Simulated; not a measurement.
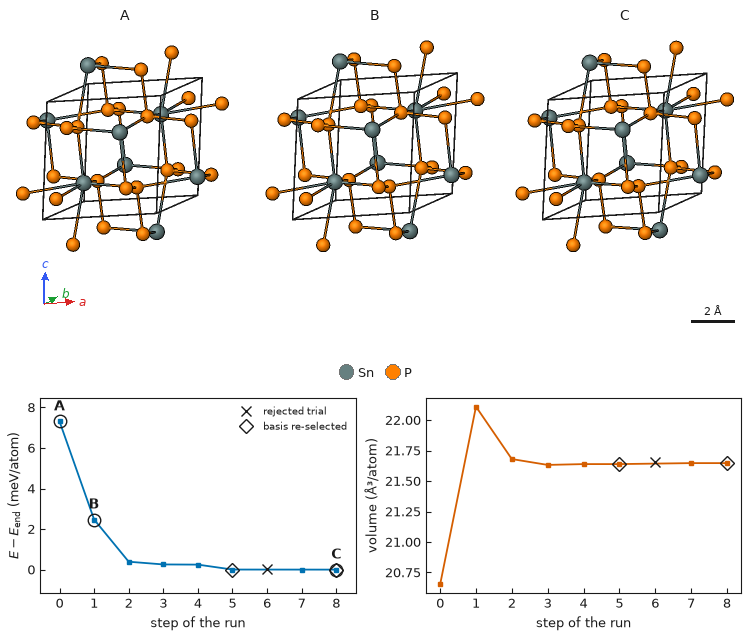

Frames of a relaxation of a crystal of SnP3 (set up in R-3m), marked on the history of the run. A ball-and-stick model of the cell of the calculation, seen slightly off an axis.

Method: DFT PBE, scalar-relativistic, plane waves, PAW.

The input:
```yaml
crystal:
  lattice:
    - [3.68925024, 2.12998962, 3.50416994]
    - [-3.68925024, 2.12998962, 3.50416994]
    - [0.0, -4.25997924, 3.50416994]
  atoms:
    - { symbol: Sn, position: [0.25760001, 0.25760001, 0.25760001] }
    - { symbol: Sn, position: [0.74239999, 0.74239999, 0.74239999] }
    - { symbol: P, position: [0.7967, 0.255, 0.7967] }
    - { symbol: P, position: [0.7967, 0.7967, 0.255] }
    - { symbol: P, position: [0.255, 0.7967, 0.7967] }
    - { symbol: P, position: [0.2033, 0.745, 0.2033] }
    - { symbol: P, position: [0.745, 0.2033, 0.2033] }
    - { symbol: P, position: [0.2033, 0.2033, 0.745] }
basis:
  ecutwfc: 420
kpoints:
  mp_grid: { grid: [6, 6, 6] }
hamiltonian:
  xc: pbe
scf:
  occupations: { method: gaussian, width: 0.1 }
output:
  forces: true
  stress: true
  eigenvalues: true
  write_density: true
  write_potential: true
  elf: true
  volumetric_format: npy
relax:
  adjacent_minimum: "off"
  f_tol: 0.01
  max_steps: 80
  cell: { stress_tol: 0.05 }
```

Launched with:
```bash
dft run input.yaml --threads 1 --pin off --max-ram 2560MiB --backend cpu --events-out ev --progress --plain --runs-dir out
```

> Describe the path.

The largest moves relative to the cell, 0.043 Å, are those of Sn1 and Sn2. Sn2 goes along [1 1 1]. Largest moves by element: Sn 0.043 Å, P 0.022 Å. The volume changes by +4.8 %, with a = b = c 5.516 → 5.612 Å (+1.7 %), α 84.0° → 83.1°, β 84.0° → 83.1°, γ 84.0° → 83.1°. Some distances before and after: Sn1–P6 2.924 → 2.972 Å, Sn1–P6 (another image) 2.662 → 2.706 Å, P3–P7 2.223 → 2.236 Å. The space group stays R-3m (No. 166). After 5 accepted moves (8 points after the start) the energy has fallen by 7.3 meV per atom. Largest force component: 0.17 eV/Å at the start, 0.0008 eV/Å at the end. Pressure: 2.66 GPa at the start and 0.00 GPa at the end. The line search rejected the trial step at point 6 of the run, counted from 0. The SCF was repeated twice at an unchanged geometry on a basis and grid sized afresh for the cell, which shifted the energy by 0.2 meV per atom at most. Cost: 4.7 min on 1 thread of Intel(R) Xeon(R) Processor @ 2.50GHz (Skylake/Cascade Lake), on a shared host, peak memory 0.52 GiB. Energy changes below include the shifts from bases selected anew. From step 0 to 1: P atoms move most (0.03 Å), volume +7.1 %, energy −4.8 meV per atom. From step 1 to 8: Sn atoms move most (0.03 Å), volume −2.1 %, energy −2.5 meV per atom.
